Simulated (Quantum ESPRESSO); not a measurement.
# TiTeSe: workfunction calculation (part 3 of 3)

Continued. System: TiTeSe (slab, 6 atoms in the cell). Method: Kohn-Sham DFT of a periodic cell, PBEsol, GBRV 1.5 PBEsol, no spin polarisation (Quantum ESPRESSO 7.5); cutoff 544.23 eV, 8×8×1 k-mesh, Gaussian smearing of 0.1 eV. The structure derives from a Materials Project entry.

Geometry of the input (Å; fractional positions):
```
3.6851  -0.0000  0.0000
-1.8426  3.1914  0.0000
0.0000  0.0000  24.8330
Se 0.3333  0.6667  0.3020
Ti 0.0000  0.0000  0.3579
Te 0.6667  0.3333  0.4308
Se 0.3333  0.6667  0.5692
Ti 0.0000  0.0000  0.6251
Te 0.6667  0.3333  0.6980
```

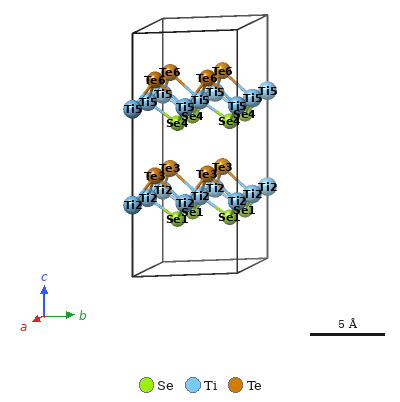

Figure 1. The structure (ball-and-stick view of the 2 × 2 repeat of the cell, with the vacuum cut short, seen slightly off an axis; atoms are numbered from 1 in the order of the input). An atom can appear more than once, as a periodic image.

**Log, continued**
```
   -56.0283 -56.0162 -32.3910 -32.3840 -32.3749 -32.3678 -32.3460 -32.3274
   -11.7282 -11.6619  -9.8973  -9.8321  -2.8448  -2.3938  -2.0469  -1.8938
    -1.0458  -1.0065  -0.4778  -0.4681   0.1437   0.4164   0.5364   0.6959
     1.9079   1.9532   2.4811   2.5024   2.8167   2.9757   3.8751   4.0308
     4.0428

          k = 0.1436-0.0829 0.0000 (  8330 PWs)   bands (ev):

   -56.0294 -56.0173 -32.3773 -32.3706 -32.3702 -32.3635 -32.3491 -32.3305
   -11.9364 -11.8652 -10.1568 -10.0706  -3.1859  -2.6401  -1.5770  -1.4061
    -0.9539  -0.9269  -0.1105   0.5118   0.6690   0.7268   1.2196   1.2534
     1.8782   1.8980   2.5665   2.6025   2.6078   2.8383   4.0335   4.0735
     4.5561

          k = 0.2872 0.1658 0.0000 (  8388 PWs)   bands (ev):

   -56.0279 -56.0158 -32.3980 -32.3910 -32.3753 -32.3683 -32.3447 -32.3261
   -11.6390 -11.5746  -9.7760  -9.7200  -2.7322  -2.4222  -2.1938  -2.0479
    -1.1613  -1.0292  -0.9499  -0.9141   0.0856   0.4844   0.7332   0.7805
     1.6206   1.6636   2.5917   2.6842   2.7316   2.7942   3.6775   4.0181
     4.3817

          k = 0.2872 0.3316 0.0000 (  8431 PWs)   bands (ev):

   -56.0268 -56.0147 -32.4095 -32.4025 -32.3818 -32.3747 -32.3416 -32.3230
   -11.4204 -11.3602  -9.4447  -9.4093  -2.7704  -2.6125  -2.2921  -2.1583
    -1.7858  -1.4233  -1.1509  -1.1197  -0.1422  -0.0504   0.0330   0.2132
     1.7900   1.8759   2.4586   2.5716   2.7711   2.8442   3.6774   3.8569
     4.2078

          k = 0.2872 0.4974 0.0000 (  8449 PWs)   bands (ev):

   -56.0257 -56.0136 -32.4160 -32.4090 -32.3931 -32.3861 -32.3386 -32.3200
   -11.1978 -11.1411  -9.0396  -9.0148  -2.9225  -2.8390  -2.6641  -2.5224
    -1.7031  -1.6628  -1.4330  -1.2354  -0.9151  -0.7886  -0.3251  -0.3087
     2.0742   2.0894   2.4385   2.5904   2.6424   2.6709   3.5350   3.6542
     4.4339

          k = 0.2872 0.6633 0.0000 (  8441 PWs)   bands (ev):

   -56.0252 -56.0131 -32.4165 -32.4096 -32.4000 -32.3930 -32.3373 -32.3187
   -11.1047 -11.0493  -8.8398  -8.8144  -3.0751  -3.0525  -2.6523  -2.5259
    -2.0725  -2.0535  -1.4019  -1.2419  -0.9943  -0.7293  -0.6522  -0.5449
     2.1241   2.2045   2.4914   2.5277   2.5835   2.6994   3.5677   3.7320
     4.2244

          k = 0.2872-0.4974 0.0000 (  8449 PWs)   bands (ev):

   -56.0257 -56.0136 -32.4160 -32.4090 -32.3931 -32.3861 -32.3386 -32.3200
   -11.1978 -11.1411  -9.0396  -9.0148  -2.9225  -2.8390  -2.6641  -2.5224
    -1.7031  -1.6628  -1.4330  -1.2354  -0.9151  -0.7886  -0.3251  -0.3087
     2.0742   2.0894   2.4385   2.5904   2.6424   2.6709   3.5350   3.6542
     4.4339

          k = 0.2872-0.3316 0.0000 (  8431 PWs)   bands (ev):

   -56.0268 -56.0147 -32.4095 -32.4025 -32.3818 -32.3747 -32.3416 -32.3230
   -11.4204 -11.3602  -9.4447  -9.4093  -2.7704  -2.6125  -2.2921  -2.1583
    -1.7858  -1.4233  -1.1509  -1.1197  -0.1422  -0.0504   0.0330   0.2132
     1.7900   1.8759   2.4586   2.5716   2.7711   2.8442   3.6774   3.8569
     4.2078

          k = 0.2872-0.1658 0.0000 (  8388 PWs)   bands (ev):

   -56.0279 -56.0158 -32.3980 -32.3910 -32.3753 -32.3683 -32.3447 -32.3261
   -11.6390 -11.5746  -9.7760  -9.7200  -2.7322  -2.4222  -2.1938  -2.0479
    -1.1613  -1.0292  -0.9499  -0.9141   0.0856   0.4844   0.7332   0.7805
     1.6206   1.6636   2.5917   2.6842   2.7316   2.7942   3.6775   4.0181
     4.3817

          k = 0.2872 0.0000 0.0000 (  8405 PWs)   bands (ev):

   -56.0283 -56.0162 -32.3910 -32.3840 -32.3749 -32.3678 -32.3460 -32.3274
   -11.7282 -11.6619  -9.8973  -9.8321  -2.8448  -2.3938  -2.0469  -1.8938
    -1.0458  -1.0065  -0.4778  -0.4681   0.1437   0.4164   0.5364   0.6959
     1.9079   1.9532   2.4811   2.5024   2.8167   2.9757   3.8751   4.0308
     4.0428

          k = 0.4308 0.2487 0.0000 (  8424 PWs)   bands (ev):

   -56.0263 -56.0142 -32.4186 -32.4117 -32.3800 -32.3730 -32.3403 -32.3218
   -11.3241 -11.2656  -9.2792  -9.2509  -3.2006  -3.1119  -2.5951  -2.3796
    -1.7414  -1.3216  -1.0227  -0.9795  -0.4022  -0.0436   0.5231   0.5875
     1.3955   1.4823   2.5590   2.5817   2.7054   2.8167   4.0558   4.3982
     4.4071

          k = 0.4308 0.4145 0.0000 (  8453 PWs)   bands (ev):

   -56.0257 -56.0136 -32.4224 -32.4155 -32.3867 -32.3796 -32.3386 -32.3200
   -11.1930 -11.1364  -9.0290  -9.0038  -3.4010  -3.3586  -2.7413  -2.5396
    -1.4635  -1.3118  -1.2457  -1.1207  -0.6019  -0.3195  -0.2767  -0.2051
     1.7640   1.8866   2.5243   2.5591   2.6924   2.7451   3.8482   3.9377
     4.3859

          k = 0.4308 0.5803 0.0000 (  8441 PWs)   bands (ev):

   -56.0252 -56.0131 -32.4165 -32.4096 -32.4000 -32.3930 -32.3373 -32.3187
   -11.1047 -11.0493  -8.8398  -8.8144  -3.0751  -3.0525  -2.6523  -2.5259
    -2.0725  -2.0535  -1.4019  -1.2419  -0.9943  -0.7293  -0.6522  -0.5449
     2.1241   2.2045   2.4914   2.5277   2.5835   2.6994   3.5677   3.7320
     4.2246

          k = 0.4308 0.7462 0.0000 (  8441 PWs)   bands (ev):

   -56.0252 -56.0131 -32.4165 -32.4096 -32.4000 -32.3930 -32.3373 -32.3187
   -11.1047 -11.0493  -8.8398  -8.8144  -3.0751  -3.0525  -2.6523  -2.5259
    -2.0725  -2.0535  -1.4019  -1.2419  -0.9943  -0.7293  -0.6522  -0.5449
     2.1241   2.2045   2.4914   2.5277   2.5835   2.6994   3.5677   3.7320
     4.2246

          k = 0.4308-0.4145 0.0000 (  8453 PWs)   bands (ev):

   -56.0257 -56.0136 -32.4224 -32.4155 -32.3867 -32.3796 -32.3386 -32.3200
   -11.1930 -11.1364  -9.0290  -9.0038  -3.4010  -3.3586  -2.7413  -2.5396
    -1.4635  -1.3118  -1.2457  -1.1207  -0.6019  -0.3195  -0.2767  -0.2051
     1.7640   1.8866   2.5243   2.5591   2.6924   2.7451   3.8482   3.9377
     4.3860

          k = 0.4308-0.2487 0.0000 (  8424 PWs)   bands (ev):

   -56.0263 -56.0142 -32.4186 -32.4117 -32.3800 -32.3730 -32.3403 -32.3218
   -11.3241 -11.2656  -9.2792  -9.2509  -3.2006  -3.1119  -2.5951  -2.3796
    -1.7414  -1.3216  -1.0227  -0.9795  -0.4022  -0.0436   0.5231   0.5875
     1.3955   1.4823   2.5590   2.5817   2.7054   2.8167   4.0558   4.3982
     4.4071

          k = 0.4308-0.0829 0.0000 (  8431 PWs)   bands (ev):

   -56.0268 -56.0147 -32.4095 -32.4025 -32.3818 -32.3747 -32.3416 -32.3230
   -11.4204 -11.3602  -9.4447  -9.4093  -2.7704  -2.6125  -2.2921  -2.1583
    -1.7858  -1.4233  -1.1509  -1.1197  -0.1422  -0.0504   0.0330   0.2132
     1.7900   1.8759   2.4586   2.5716   2.7711   2.8442   3.6774   3.8569
     4.2077

          k = 0.4308 0.0829 0.0000 (  8431 PWs)   bands (ev):

   -56.0268 -56.0147 -32.4095 -32.4025 -32.3818 -32.3747 -32.3416 -32.3230
   -11.4204 -11.3602  -9.4447  -9.4093  -2.7704  -2.6125  -2.2921  -2.1583
    -1.7858  -1.4233  -1.1509  -1.1197  -0.1422  -0.0504   0.0330   0.2132
     1.7900   1.8759   2.4586   2.5716   2.7711   2.8442   3.6774   3.8569
     4.2078

          k =-0.5744-0.3316 0.0000 (  8416 PWs)   bands (ev):

   -56.0257 -56.0136 -32.4271 -32.4202 -32.3820 -32.3750 -32.3385 -32.3200
   -11.1882 -11.1317  -9.0183  -8.9926  -3.6859  -3.6567  -2.8558  -2.6326
    -1.3168  -1.1867  -1.0743  -1.0282  -0.6675  -0.2859   0.4799   0.5581
     1.3430   1.4251   2.4985   2.5017   2.7620   2.7782   4.2541   4.4160
     4.5842

          k =-0.5744-0.1658 0.0000 (  8453 PWs)   bands (ev):

   -56.0257 -56.0136 -32.4224 -32.4155 -32.3867 -32.3796 -32.3386 -32.3200
   -11.1930 -11.1364  -9.0290  -9.0038  -3.4010  -3.3586  -2.7413  -2.5396
    -1.4635  -1.3118  -1.2457  -1.1207  -0.6019  -0.3195  -0.2767  -0.2051
     1.7640   1.8866   2.5243   2.5591   2.6924   2.7451   3.8482   3.9377
     4.3859

          k =-0.5744-0.0000 0.0000 (  8449 PWs)   bands (ev):

   -56.0257 -56.0136 -32.4160 -32.4090 -32.3931 -32.3861 -32.3386 -32.3200
   -11.1978 -11.1411  -9.0396  -9.0148  -2.9225  -2.8390  -2.6641  -2.5224
    -1.7031  -1.6628  -1.4330  -1.2354  -0.9151  -0.7886  -0.3251  -0.3087
     2.0742   2.0894   2.4385   2.5904   2.6424   2.6709   3.5350   3.6542
     4.4339

          k =-0.5744 0.1658 0.0000 (  8453 PWs)   bands (ev):

   -56.0257 -56.0136 -32.4224 -32.4155 -32.3867 -32.3796 -32.3386 -32.3200
   -11.1930 -11.1364  -9.0290  -9.0038  -3.4010  -3.3586  -2.7413  -2.5396
    -1.4635  -1.3118  -1.2457  -1.1207  -0.6019  -0.3195  -0.2767  -0.2051
     1.7640   1.8866   2.5243   2.5591   2.6924   2.7451   3.8482   3.9377
     4.3860

          k =-0.5744-0.9949 0.0000 (  8416 PWs)   bands (ev):

   -56.0257 -56.0136 -32.4271 -32.4202 -32.3820 -32.3750 -32.3385 -32.3200
   -11.1882 -11.1317  -9.0183  -8.9926  -3.6859  -3.6567  -2.8558  -2.6326
    -1.3168  -1.1867  -1.0743  -1.0282  -0.6675  -0.2859   0.4799   0.5581
     1.3430   1.4251   2.4985   2.5017   2.7620   2.7782   4.2542   4.4160
     4.5842

     the Fermi energy is     1.3615 ev

!    total energy              =    -378.16708178 Ry
     estimated scf accuracy    <          1.9E-09 Ry
     smearing contrib. (-TS)   =      -0.00092744 Ry
     internal energy E=F+TS    =    -378.16615434 Ry

     The total energy is F=E-TS. E is the sum of the following terms:
     one-electron contribution =   -1553.89605672 Ry
     hartree contribution      =     781.43443259 Ry
     xc contribution           =    -123.23218026 Ry
     ewald contribution        =     517.52764865 Ry
     electric field correction =       0.00000139 Ry

     convergence has been achieved in  29 iterations

     negative rho (up, down):  5.337E-03 0.000E+00

     Forces acting on atoms (cartesian axes, Ry/au):

     atom    1 type  1   force =    -0.00000002    0.00000001    0.00745404
     atom    2 type  2   force =     0.00000002   -0.00000002   -0.00537798
     atom    3 type  3   force =     0.00000001    0.00000001    0.00005396
     atom    4 type  1   force =     0.00000001    0.00000001    0.00481697
     atom    5 type  2   force =     0.00000000   -0.00000001   -0.00480794
     atom    6 type  3   force =    -0.00000002   -0.00000000   -0.00213904

     Total force =     0.011635     Total SCF correction =     0.000145

=------------------------------------------------------------------------------=
   JOB DONE.
=------------------------------------------------------------------------------=
```

**File pp_density.out**
```
This program is part of the open-source Quantum ESPRESSO suite
     for quantum simulation of materials; please cite
         "P. Giannozzi et al., J. Phys.:Condens. Matter 21 395502 (2009);
         "P. Giannozzi et al., J. Phys.:Condens. Matter 29 465901 (2017);
         "P. Giannozzi et al., J. Chem. Phys. 152 154105 (2020);
          URL
     in publications or presentations arising from this work. More details at

     ./tmp/pwscf.save/

     IMPORTANT: XC functional enforced from input :
     Exchange-correlation= PBESOL
                           (   1   4  10   8   0   0   0)
     Any further DFT definition will be discarded
     Please, verify this is what you really want

     G-vector sticks info
     --------------------
     sticks:   dense  smooth     PW     G-vecs:    dense   smooth      PW
     Sum         673     535    169                94255    67167   12383

     Using Slab Decomposition

     Check: negative core charge=   -0.000001

     Initializing real-space augmentation for DENSE grid
     Message from routine real_space_q:
     integrated real space q too different from target q
     Largest difference:   0.000665 for atom type # 2

     negative rho (up, down):  5.337E-03 0.000E+00

     Adding external electric field

     Computed dipole along edir(3) :
        Dipole                0.0148 Ry au,          0.0375 Debye
        Dipole field          0.0001 Ry au,

        Potential amp.       -0.0085 Ry
        Total length         45.0364 bohr

     Calling punch_plot, plot_num =   0
     Writing data to file  density.dat
     Reading data from file  density.dat

     Writing data to be plotted to file density.cube
     Plot Type: 3D                     Output format: Gaussian cube

=------------------------------------------------------------------------------=
   JOB DONE.
=------------------------------------------------------------------------------=
```

**File pp_potential.out**
```
This program is part of the open-source Quantum ESPRESSO suite
     for quantum simulation of materials; please cite
         "P. Giannozzi et al., J. Phys.:Condens. Matter 21 395502 (2009);
         "P. Giannozzi et al., J. Phys.:Condens. Matter 29 465901 (2017);
         "P. Giannozzi et al., J. Chem. Phys. 152 154105 (2020);
          URL
     in publications or presentations arising from this work. More details at

     ./tmp/pwscf.save/

     IMPORTANT: XC functional enforced from input :
     Exchange-correlation= PBESOL
                           (   1   4  10   8   0   0   0)
     Any further DFT definition will be discarded
     Please, verify this is what you really want

     G-vector sticks info
     --------------------
     sticks:   dense  smooth     PW     G-vecs:    dense   smooth      PW
     Sum         673     535    169                94255    67167   12383

     Using Slab Decomposition

     Check: negative core charge=   -0.000001

     Initializing real-space augmentation for DENSE grid
     Message from routine real_space_q:
     integrated real space q too different from target q
     Largest difference:   0.000665 for atom type # 2

     negative rho (up, down):  5.337E-03 0.000E+00

     Adding external electric field

     Computed dipole along edir(3) :
        Dipole                0.0148 Ry au,          0.0375 Debye
        Dipole field          0.0001 Ry au,

        Potential amp.       -0.0085 Ry
        Total length         45.0364 bohr

     Calling punch_plot, plot_num =  11

     Adding external electric field

     Computed dipole along edir(3) :
        Dipole                0.0148 Ry au,          0.0375 Debye
        Dipole field          0.0001 Ry au,

        Potential amp.       -0.0085 Ry
        Total length         45.0364 bohr

     Writing data to file  potential.dat
     Reading data from file  potential.dat

     Writing data to be plotted to file potential.cube
     Plot Type: 3D                     Output format: Gaussian cube

=------------------------------------------------------------------------------=
   JOB DONE.
=------------------------------------------------------------------------------=
```

**Key numbers**

| quantity | value |
| --- | --- |
| outcome | converged |
| electrons treated | 48 |
| free energy | −5145.2253 eV |
| work function, top face | 5.01 eV |
| work function, bottom face | 5.13 eV |
| Fermi energy | 1.361 eV |
| gap on the k-point mesh | none (metallic) |
| work function (upper face) | 5.01 eV |
| largest force (length of the vector) | 0.192 eV/Å |
| hardware | 2 threads of AMD EPYC (Zen 5), 32 GiB of memory available, shared host |
| wall time | 1.8 min (CPU time 3.6 min) |
| peak memory | 0.5 GiB |

**Remarks**

Notes on the run: integrated real space q too different from target q; negative rho. Points of doubt noted for this run: real space augmentation costs some mev and hundredths of ev per a.
